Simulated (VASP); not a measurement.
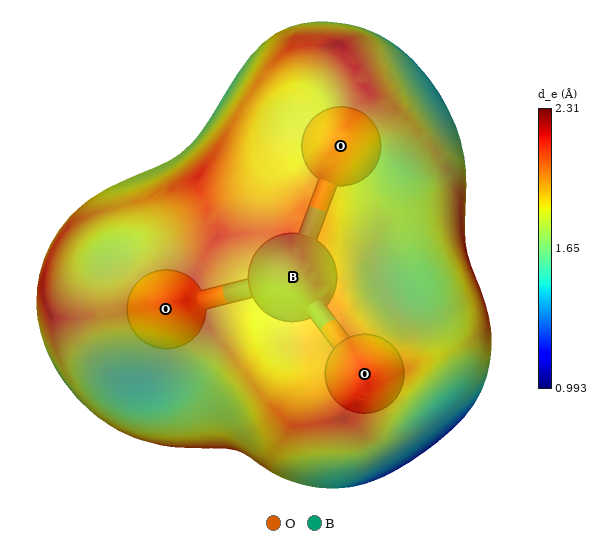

Hirshfeld surface computed for one BO₃ unit (covalently bonded non-metal atoms) in BaTiB$_{2}$O$_{6}$ (R-3), coloured by d_e.

The surface is where the fragment's share of the procrystal density (the sum of the densities of spherically averaged neutral Hartree-Fock atoms) equals one half. d_i and d_e are the distances from the surface to the nearest nucleus inside and outside. From Rb on the atoms have core potentials, so only their outer electrons count.

Origin of the cell: an entry of the Crystallography Open Database, as set up for an electronic-structure calculation.

```cif
data_structure
_symmetry_space_group_name_H-M 'P 1'
_symmetry_Int_Tables_number 1
_cell_length_a 5.0205
_cell_length_b 5.0205
_cell_length_c 16.3844
_cell_angle_alpha 90.000
_cell_angle_beta 90.000
_cell_angle_gamma 120.000
_cell_volume 357.65
loop_
_atom_site_label
_atom_site_type_symbol
_atom_site_fract_x
_atom_site_fract_y
_atom_site_fract_z
_atom_site_occupancy
Ba1 Ba 0.00000 0.00000 0.00000 1
Ti1 Ti 0.33333 0.66667 0.16667 1
O1 O 0.18610 0.31320 0.23650 1
O2 O 0.12710 0.81390 0.23650 1
O3 O 0.68680 0.87290 0.23650 1
O4 O 0.48057 0.02013 0.09683 1
O5 O 0.53957 0.51943 0.09683 1
O6 O 0.97987 0.46043 0.09683 1
B1 B 0.00000 0.00000 0.23420 1
B2 B 0.66667 0.33333 0.09913 1
Ba2 Ba 0.66667 0.33333 0.33333 1
Ti2 Ti 0.00000 0.00000 0.50000 1
O7 O 0.85277 0.64653 0.56983 1
O8 O 0.79377 0.14723 0.56983 1
O9 O 0.35347 0.20623 0.56983 1
O10 O 0.14723 0.35347 0.43017 1
O11 O 0.20623 0.85277 0.43017 1
O12 O 0.64653 0.79377 0.43017 1
B3 B 0.66667 0.33333 0.56753 1
B4 B 0.33333 0.66667 0.43247 1
Ba3 Ba 0.33333 0.66667 0.66667 1
Ti3 Ti 0.66667 0.33333 0.83333 1
O13 O 0.51943 0.97987 0.90317 1
O14 O 0.46043 0.48057 0.90317 1
O15 O 0.02013 0.53957 0.90317 1
O16 O 0.81390 0.68680 0.76350 1
O17 O 0.87290 0.18610 0.76350 1
O18 O 0.31320 0.12710 0.76350 1
B5 B 0.33333 0.66667 0.90087 1
B6 B 0.00000 0.00000 0.76580 1
```

What is the shortest distance from the fragment to an atom outside it?

Answer. O–Ti, 1.92 Å.

How is the surface shared among contacts (nearest atom inside ··· nearest atom outside)?

Answer. O···O 38 %, O···Ba 25 %, O···Ti 25 %, B···O 9.0 %, B···Ba 1.5 %, O···B 1.1 %. The surface faces 21 neighbours with more than 2 % of its area each: 15 O + 3 Ti + 3 Ba.

Give the size and shape of the surface.

Answer. It encloses about 30.8 Å³, has an area of about 51 Å² and a globularity of 0.93 (1 for a sphere).

The PBE single point behind this (10 atoms in its input) took 2.3 min of wall time on one MPI rank of Intel Xeon 6975P-C (Granite Rapids). Launch command: `mpirun -np 1 vasp_std > vasp.out`. The host was shared with other jobs, which can slow a run.
